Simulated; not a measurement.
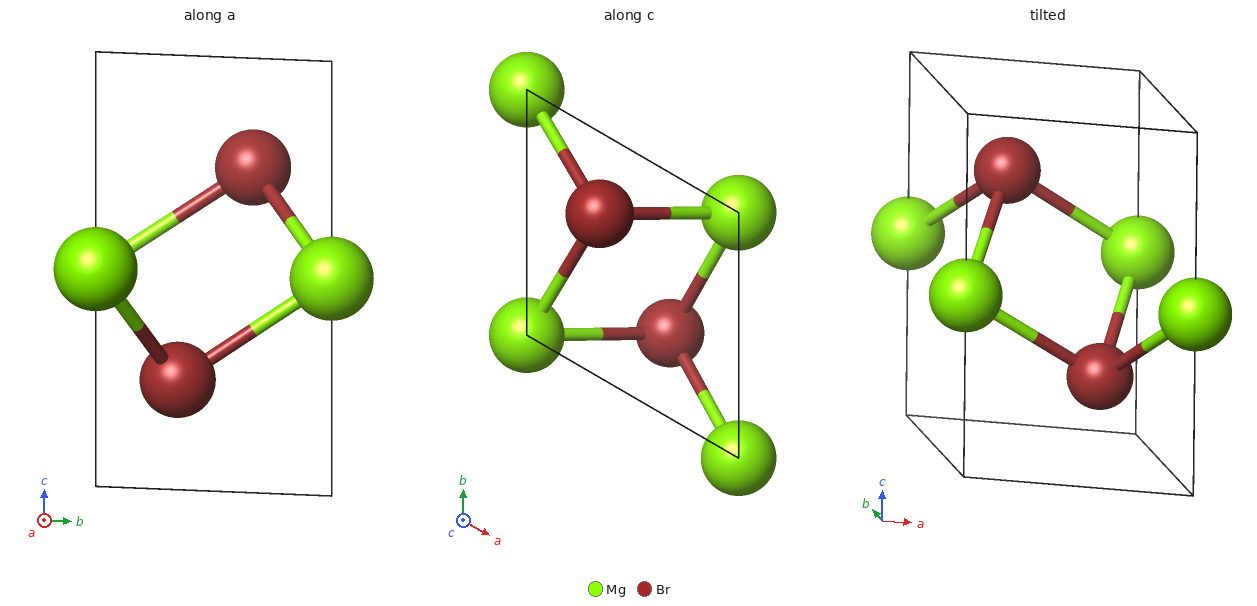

We look at a ball-and-stick model of the crystal along the a axis, along the c axis and slightly off an axis. Lines trace the edges of the unit cell.

Size of the cell: a = 3.80 Å, b = 3.81 Å, c = 6.06 Å, α = 92.48°, β = 89.06°, γ = 120.15°.

> What is the formula unit?

MgBr₂. The cell holds 1 Mg, 2 Br, counting shared atoms by their share.

> What is the coordination of Br?

Each Br has three Mg in a trigonal pyramidal arrangement at about 2.6 to 2.7 Å.

> What kind of network do the bonds form?

The bonds build MgBr2 layers parallel to (001).

> What structure would it have without the distortion?

It is a distorted form of a primitive hexagonal structure, space group P-3m1 (No. 164) within 0.45 Å: cadmium iodide (CdI₂, 1T) type.

It goes back to a structure as deposited in the Crystallography Open Database. The cell was then strained or its atoms displaced on purpose. An electronic-structure calculation with the program was run on it.

The PBE single point behind this (3 atoms in its input) took 29 s (wall time) on one thread (processor not recorded). Command: `dft run input.yaml --threads 1 --pin off --max-ram 1331MiB --backend cpu --events-out ev --progress --plain --runs-dir out`. The program was a development build.
